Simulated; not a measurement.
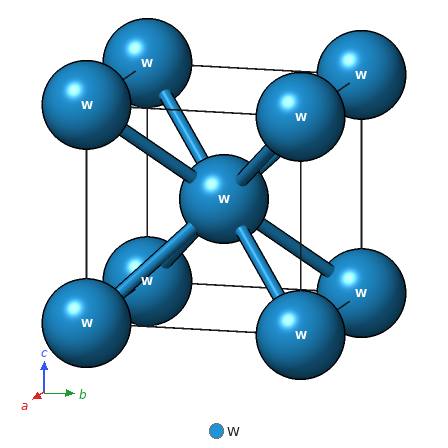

System: W, space group Im-3m (No. 229). The picture shows the cell.

Structure:
```
CELL_PARAMETERS angstrom
3.16840 0.00000 0.00000
0.00000 3.16840 0.00000
0.00000 0.00000 3.16840
ATOMIC_POSITIONS crystal
W 0.00000 0.00000 0.00000
W 0.50000 0.50000 0.50000
```

Method: energy, stress and cell of a relaxed crystal along a series of strains, atoms and what the cell freedom names relaxed within the symmetry; plane waves with PAW datasets, Γ-centred k mesh; energies extrapolated to zero smearing. Level: r2SCAN, no spin polarisation.

wave cutoff 500 eV; k mesh 16×16×16; occupations Gaussian; smearing width 0.1 eV; strain kind biaxial in the ab plane; cell freedom length and tilt of c free.

Describe the result: the energy change and volume change against strain. The strain takes the values −3, −2, −1, 0, 1, 2, 3 %.

The energy rises on both sides of the starting structure, which is therefore the lowest of these points. The energy change is 54.79 meV/atom at strain −3 % and 48.66 meV/atom at 3 %; the lowest computed point is at strain 0 % (0.00 meV/atom), and no other minimum shows. The volume change rises from −3.50 % at strain −3 % to 3.93 % at 3 %. The solid is metallic at every point.

| strain (%) | energy change (meV/atom) | volume change (%) |
| --- | --- | --- |
| −3 | 54.79 | −3.50 |
| −2 | 23.41 | −2.34 |
| −1 | 5.55 | −1.13 |
| 0 | 0.00 | 0.00 |
| 1 | 4.95 | 1.22 |
| 2 | 21.10 | 2.56 |
| 3 | 48.66 | 3.93 |

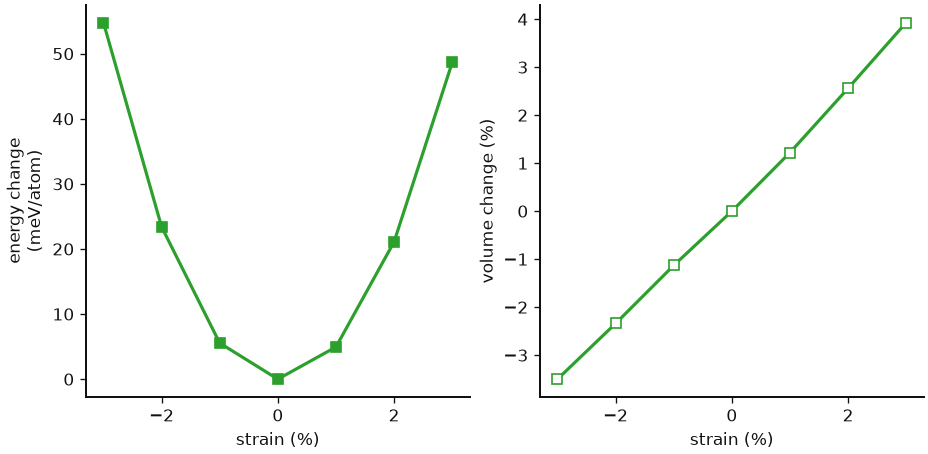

Limits of the calculation: given cell holds a small stress on this mesh.

Wall time of the runs with 2 atoms in the input: r2SCAN single point, 8.4 s; r2SCAN cell relaxation (6 runs), 1.8 to 1.9 min each. They ran on one thread of Arm Neoverse V2. Launch command: `dft run input.yaml --threads 1 --pin off --max-ram 2560MiB --backend cpu --events-out ev --progress --plain --runs-dir out`. The times give a sense of scale, and aren't a controlled comparison. The hosts were shared, and the program was a development build.
